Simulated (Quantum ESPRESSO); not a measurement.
Run report: AlAs, geometry relaxation (part 1 of 2)

The run: geometry relaxation of AlAs (I-4m2, 2 atoms in the cell). Method and program: Kohn-Sham DFT of a periodic cell, PBE, SSSP 1.3 efficiency PBE, no spin polarisation (Quantum ESPRESSO 7.5).

The structure derives from an entry of the Crystallography Open Database.

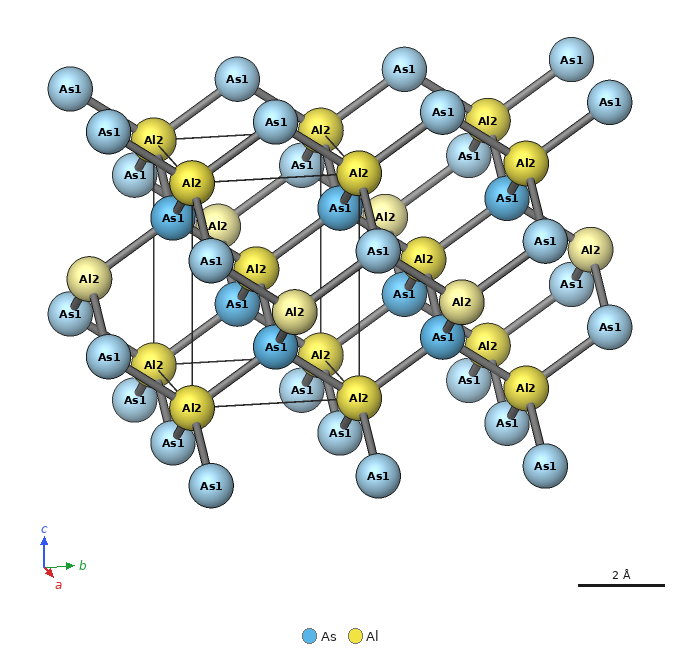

The starting structure (ball-and-stick view of the cell 2 times as large as that of the calculation, set on its symmetry axes, repeated 1 × 2 × 1, seen slightly off an axis; neighbours outside the cell are drawn fainter; atoms are numbered from 1 in the order of the input). An atom can appear more than once, as a periodic image. Near neighbours in the periodic cell (some may lie outside the picture): As has 4 Al at 2.42 Å; Al has 4 As at 2.42 Å.

The input
```
&CONTROL
  calculation = 'relax'
  prefix = 'pwscf'
  outdir = './tmp'
  pseudo_dir = './pseudo'
  tprnfor = .true.
  tstress = .true.
  disk_io = 'low'
  nstep = 40
  forc_conv_thr = 0.0004
  etot_conv_thr = 1d-05
/
&SYSTEM
  ibrav = 0
  nat = 2
  ntyp = 2
  ecutwfc = 55
  ecutrho = 440
  nbnd = 9
  occupations = 'smearing'
  smearing = 'fd'
  degauss = 0.00367493
/
&ELECTRONS
  conv_thr = 4d-10
  electron_maxstep = 120
  mixing_beta = 0.5
/
&IONS
  ion_dynamics = 'bfgs'
/
ATOMIC_SPECIES
As    74.9216 As.pbe-n-rrkjus_psl.0.2.UPF
Al    26.9815 Al.pbe-n-kjpaw_psl.1.0.0.UPF
CELL_PARAMETERS bohr
   0.0000000000    5.3486808231    5.3486808231
   5.1347335902    0.0000000000    5.3486808231
   5.1347335902    5.3486808231    0.0000000000
ATOMIC_POSITIONS bohr
As     7.7021003853    8.0230212347    8.0230212347
Al     0.0000000000    0.0000000000    0.0000000000
K_POINTS automatic
8 8 8 0 0 0
```

Hardware: 1 thread of Arm Neoverse V2, 24 GiB of memory available, shared host.

Launched with:
```bash
OMP_NUM_THREADS=1 pw.x -in pw.in > pw.out
```

Output
```
This program is part of the open-source Quantum ESPRESSO suite
     for quantum simulation of materials; please cite
         "P. Giannozzi et al., J. Phys.:Condens. Matter 21 395502 (2009);
         "P. Giannozzi et al., J. Phys.:Condens. Matter 29 465901 (2017);
         "P. Giannozzi et al., J. Chem. Phys. 152 154105 (2020);
          URL
     in publications or presentations arising from this work. More details at

     file Al.pbe-n-kjpaw_psl.1.0.0.UPF: wavefunction(s)  3S 3P renormalized
     Message from routine setup:
     using ibrav=0 with symmetry is DISCOURAGED, use correct ibrav instead

     G-vector sticks info
     --------------------
     sticks:   dense  smooth     PW     G-vecs:    dense   smooth      PW
     Sum        1687     843    253                45847    16201    2693

     Using Slab Decomposition

     bravais-lattice index     =            0
     lattice parameter (alat)  =       7.5642  a.u.
     unit-cell volume          =     293.7929 (a.u.)^3
     number of atoms/cell      =            2
     number of atomic types    =            2
     number of electrons       =         8.00
     number of Kohn-Sham states=            9
     kinetic-energy cutoff     =      55.0000  Ry
     charge density cutoff     =     440.0000  Ry
     scf convergence threshold =      4.0E-10
     mixing beta               =       0.5000
     number of iterations used =            8  plain     mixing
     energy convergence thresh.=      1.0E-05
     force convergence thresh. =      4.0E-04
     Exchange-correlation= SLA  PW   PBX  PBC
                           (   1   4   3   4   0   0   0)
     nstep                     =           40

     celldm(1)=   7.564177  celldm(2)=   0.000000  celldm(3)=   0.000000
     celldm(4)=   0.000000  celldm(5)=   0.000000  celldm(6)=   0.000000

     crystal axes: (cart. coord. in units of alat)
               a(1) = (   0.000000   0.707107   0.707107 )
               a(2) = (   0.678823   0.000000   0.707107 )
               a(3) = (   0.678823   0.707107   0.000000 )

     reciprocal axes: (cart. coord. in units 2 pi/alat)
               b(1) = ( -0.736570  0.707107  0.707107 )
               b(2) = (  0.736570 -0.707107  0.707107 )
               b(3) = (  0.736570  0.707107 -0.707107 )

     PseudoPot. # 1 for As read from file:
     As.pbe-n-rrkjus_psl.0.2.UPF
     Pseudo is Ultrasoft + core correction, Zval =  5.0
     Generated using "atomic" code by A. Dal Corso  v.5.0.99 svn rev. 10869
     Using radial grid of 1209 points,  4 beta functions with:
                l(1) =   0
                l(2) =   0
                l(3) =   1
                l(4) =   1
     Q(r) pseudized with 0 coefficients

     PseudoPot. # 2 for Al read from file:
     Al.pbe-n-kjpaw_psl.1.0.0.UPF
     Pseudo is Projector augmented-wave + core cor, Zval =  3.0
     Generated using "atomic" code by A. Dal Corso  v.5.1
     Shape of augmentation charge: PSQ
     Using radial grid of 1135 points,  6 beta functions with:
                l(1) =   0
                l(2) =   0
                l(3) =   1
                l(4) =   1
                l(5) =   2
                l(6) =   2
     Q(r) pseudized with 0 coefficients

     atomic species   valence    mass     pseudopotential
     As                5.00    74.92160     As( 1.00)
     Al                3.00    26.98150     Al( 1.00)

      8 Sym. Ops. (no inversion) found

   Cartesian axes

     site n.     atom                  positions (alat units)
         1        As     tau(   1) = (   1.0182338   1.0606602   1.0606602  )
         2        Al     tau(   2) = (   0.0000000   0.0000000   0.0000000  )

     number of k points=    59  Fermi-Dirac smearing, width (Ry)=  0.0037
                       cart. coord. in units 2pi/alat
        k(    1) = (   0.0000000   0.0000000   0.0000000), wk =   0.0039062
        k(    2) = (   0.0920712   0.0883883  -0.0883883), wk =   0.0312500
        k(    3) = (   0.1841424   0.1767767  -0.1767767), wk =   0.0312500
        k(    4) = (   0.2762136   0.2651650  -0.2651650), wk =   0.0312500
        k(    5) = (  -0.3682848  -0.3535534   0.3535534), wk =   0.0156250
        k(    6) = (   0.1841424   0.0000000   0.0000000), wk =   0.0078125
        k(    7) = (   0.2762136   0.0883883  -0.0883883), wk =   0.0312500
        k(    8) = (   0.3682848   0.1767767  -0.1767767), wk =   0.0312500
        k(    9) = (  -0.2762136  -0.4419417   0.4419417), wk =   0.0312500
        k(   10) = (  -0.1841424  -0.3535534   0.3535534), wk =   0.0312500
        k(   11) = (  -0.0920712  -0.2651650   0.2651650), wk =   0.0312500
        k(   12) = (   0.0000000  -0.1767767   0.1767767), wk =   0.0156250
        k(   13) = (   0.3682848   0.0000000   0.0000000), wk =   0.0078125
        k(   14) = (   0.4603560   0.0883883  -0.0883883), wk =   0.0312500
        k(   15) = (  -0.1841424  -0.5303301   0.5303301), wk =   0.0312500
        k(   16) = (  -0.0920712  -0.4419417   0.4419417), wk =   0.0312500
        k(   17) = (   0.0000000  -0.3535534   0.3535534), wk =   0.0156250
        k(   18) = (   0.5524272  -0.0000000   0.0000000), wk =   0.0078125
        k(   19) = (  -0.0920712  -0.6187184   0.6187184), wk =   0.0312500
        k(   20) = (  -0.0000000  -0.5303301   0.5303301), wk =   0.0156250
        k(   21) = (  -0.7365696   0.0000000   0.0000000), wk =   0.0039062
        k(   22) = (   0.0000000   0.1767767   0.0000000), wk =   0.0156250
        k(   23) = (   0.0920712   0.2651650  -0.0883883), wk =   0.0625000
        k(   24) = (   0.1841424   0.3535534  -0.1767767), wk =   0.0625000
        k(   25) = (  -0.4603560  -0.2651650   0.4419417), wk =   0.0625000
        k(   26) = (  -0.3682848  -0.1767767   0.3535534), wk =   0.0625000
        k(   27) = (  -0.2762136  -0.0883883   0.2651650), wk =   0.0625000
        k(   28) = (  -0.1841424   0.0000000   0.1767767), wk =   0.0312500
        k(   29) = (   0.3682848   0.1767767   0.0000000), wk =   0.0312500
        k(   30) = (  -0.2762136  -0.4419417   0.6187184), wk =   0.0625000
        k(   31) = (  -0.1841424  -0.3535534   0.5303301), wk =   0.0625000
        k(   32) = (  -0.0920712  -0.2651650   0.4419417), wk =   0.0625000
        k(   33) = (   0.0000000  -0.1767767   0.3535534), wk =   0.0312500
        k(   34) = (  -0.1841424  -0.5303301   0.7071068), wk =   0.0312500
        k(   35) = (  -0.0920712  -0.4419417   0.6187184), wk =   0.0625000
        k(   36) = (  -0.0000000  -0.3535534   0.5303301), wk =   0.0312500
        k(   37) = (  -0.7365696   0.1767767  -0.0000000), wk =   0.0156250
        k(   38) = (   0.0000000   0.3535534   0.0000000), wk =   0.0156250
        k(   39) = (   0.0920712   0.4419417  -0.0883883), wk =   0.0625000
        k(   40) = (  -0.5524272  -0.1767767   0.5303301), wk =   0.0625000
        k(   41) = (  -0.4603560  -0.0883883   0.4419417), wk =   0.0625000
        k(   42) = (  -0.3682848   0.0000000   0.3535534), wk =   0.0312500
        k(   43) = (   0.1841424   0.3535534   0.0000000), wk =   0.0312500
        k(   44) = (  -0.4603560  -0.2651650   0.6187184), wk =   0.0625000
        k(   45) = (  -0.3682848  -0.1767767   0.5303301), wk =   0.0312500
        k(   46) = (  -0.1841424  -0.3535534   0.7071068), wk =   0.0312500
        k(   47) = (  -0.0920712  -0.2651650   0.6187184), wk =   0.0625000
        k(   48) = (  -0.0000000  -0.1767767   0.5303301), wk =   0.0312500
        k(   49) = (  -0.7365696   0.3535534   0.0000000), wk =   0.0156250
        k(   50) = (   0.0000000   0.5303301   0.0000000), wk =   0.0156250
        k(   51) = (  -0.6444984  -0.0883883   0.6187184), wk =   0.0625000
        k(   52) = (  -0.5524272   0.0000000   0.5303301), wk =   0.0312500
        k(   53) = (  -0.5524272  -0.1767767   0.7071068), wk =   0.0312500
        k(   54) = (  -0.4603560  -0.0883883   0.6187184), wk =   0.0625000
        k(   55) = (  -0.3682848   0.0000000   0.5303301), wk =   0.0312500
        k(   56) = (  -0.7365696   0.5303301   0.0000000), wk =   0.0156250
        k(   57) = (   0.0000000  -0.7071068   0.0000000), wk =   0.0078125
        k(   58) = (   0.1841424  -0.7071068  -0.0000000), wk =   0.0156250
        k(   59) = (   0.3682848  -0.7071068   0.0000000), wk =   0.0078125

     Dense  grid:    45847 G-vectors     FFT dimensions: (  54,  50,  50)

     Smooth grid:    16201 G-vectors     FFT dimensions: (  36,  36,  36)

     Initial potential from superposition of free atoms

     starting charge       7.9975, renormalised to       8.0000
     Starting wfcs are    8 randomized atomic wfcs +    1 random wfcs

     Self-consistent Calculation

     iteration #  1     ecut=    55.00 Ry     beta= 0.50
     Davidson diagonalization with overlap
     ethr =  1.00E-02,  avg # of iterations =  5.7

     Threshold (ethr) on eigenvalues was too large:
     Diagonalizing with lowered threshold

     Davidson diagonalization with overlap
     ethr =  8.19E-04,  avg # of iterations =  1.1

     total energy              =     -57.76196552 Ry
     estimated scf accuracy    <       0.06593931 Ry

     iteration #  2     ecut=    55.00 Ry     beta= 0.50
     Davidson diagonalization with overlap
     ethr =  8.24E-04,  avg # of iterations =  1.0

     total energy              =     -57.76812850 Ry
     estimated scf accuracy    <       0.00637011 Ry

     iteration #  3     ecut=    55.00 Ry     beta= 0.50
     Davidson diagonalization with overlap
     ethr =  7.96E-05,  avg # of iterations =  3.4

     total energy              =     -57.76828678 Ry
     estimated scf accuracy    <       0.00087671 Ry

     iteration #  4     ecut=    55.00 Ry     beta= 0.50
     Davidson diagonalization with overlap
     ethr =  1.10E-05,  avg # of iterations =  3.2

     total energy              =     -57.76831831 Ry
     estimated scf accuracy    <       0.00000927 Ry

     iteration #  5     ecut=    55.00 Ry     beta= 0.50
     Davidson diagonalization with overlap
     c_bands:  1 eigenvalues not converged
     ethr =  1.16E-07,  avg # of iterations =  3.3

     total energy              =     -57.76832052 Ry
     estimated scf accuracy    <       0.00000071 Ry

     iteration #  6     ecut=    55.00 Ry     beta= 0.50
     Davidson diagonalization with overlap
     ethr =  8.91E-09,  avg # of iterations =  1.6

     total energy              =     -57.76832063 Ry
     estimated scf accuracy    <       0.00000002 Ry

     iteration #  7     ecut=    55.00 Ry     beta= 0.50
     Davidson diagonalization with overlap
     ethr =  3.06E-10,  avg # of iterations =  2.8

     total energy              =     -57.76832064 Ry
     estimated scf accuracy    <          8.6E-09 Ry

     iteration #  8     ecut=    55.00 Ry     beta= 0.50
     Davidson diagonalization with overlap
     ethr =  1.07E-10,  avg # of iterations =  1.2

     End of self-consistent calculation

          k = 0.0000 0.0000 0.0000 (  2021 PWs)   bands (ev):

    -6.8273   5.2071   5.2071   5.3978   7.6515   9.5958   9.6605   9.6605
    14.0063

          k = 0.0921 0.0884-0.0884 (  2018 PWs)   bands (ev):

    -6.6661   3.8351   5.0193   5.1889   8.3205   9.8774   9.9431  10.1638
    13.4808

          k = 0.1841 0.1768-0.1768 (  2023 PWs)   bands (ev):

    -6.2167   1.8098   4.6519   4.8965   8.0440  10.1770  10.3480  11.9971
    13.6192

          k = 0.2762 0.2652-0.2652 (  2023 PWs)   bands (ev):

    -5.6292   0.1894   4.3599   4.6676   7.6662   9.9461  10.3027  13.1791
    14.8429
```

Time and hardware: the PBE relaxation behind this (2 atoms in its input) took 18 s on one thread of Arm Neoverse V2. The machine was shared, so the time is rough.
